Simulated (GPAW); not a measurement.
**TaS2: density, localisation and related maps**

```
Ta S
1.0
     3.35000    0.00000    0.00000
    -1.67500    2.90119    0.00000
     0.00000    0.00000    5.86000
Ta S
1 2
Direct
  0.00000 0.00000 0.00000
  0.66667 0.33333 0.75000
  0.33333 0.66667 0.25000
```

Space group P-3m1; not relaxed (largest force 1.4 eV/Å); computed pressure about 12 GPa in this cell.

Theory: GPAW 26.7.0, GPAW Kohn-Sham DFT of a periodic cell, revPBE, GPAW PAW data sets (gpaw-data 1.2.1).

In a PAW calculation such maps are meaningful between the atoms, not at the nuclei.

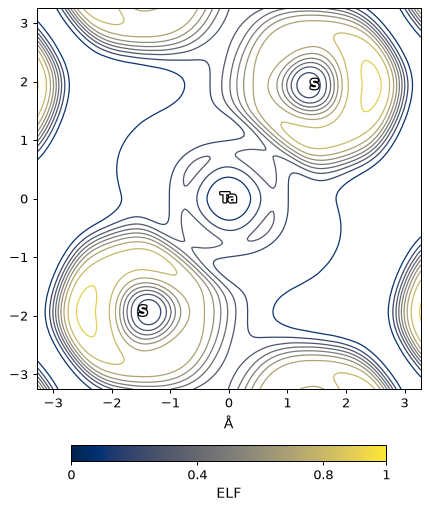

Figure 1. ELF on the (110) plane of the conventional cell.

> What does the map show?

- Atoms in the plane: Ta and S.
- Ta–S (2.43 Å): the ELF peaks at about 0.80 in the valence shell of S, 0.8 Å from its nucleus, and is about 0.40 at the midpoint.

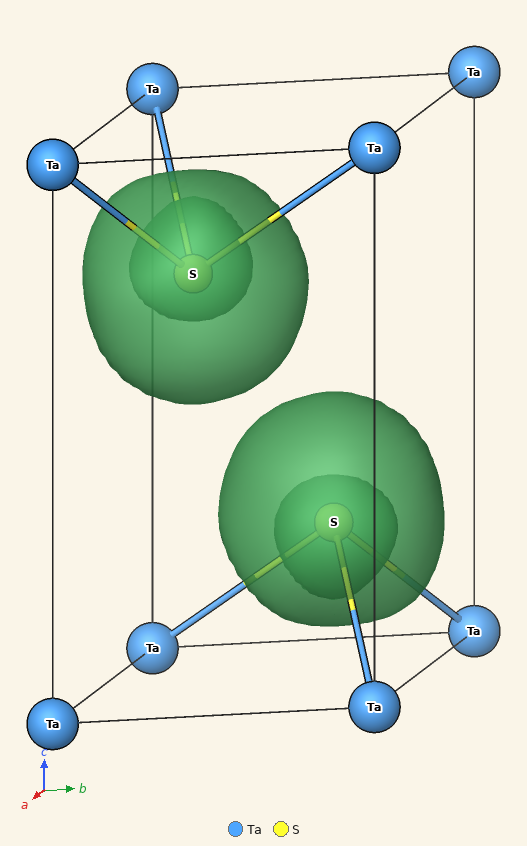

Figure 2. Isosurface of the ELF at 0.7 (green), seen slightly off an axis. Core shells and regions of very low density are left out. Sticks mark near contacts.

> Where are the electrons localised?

The surface consists of two regions wrapped around S (the valence shell of each), counted in one cell of 3 atoms. Regions shared between cells count once.

Run time: the revPBE band structure behind this (3 atoms in its input) took 99 s of wall time on one thread of Arm Neoverse V1. The host was shared with other jobs, which can slow a run.
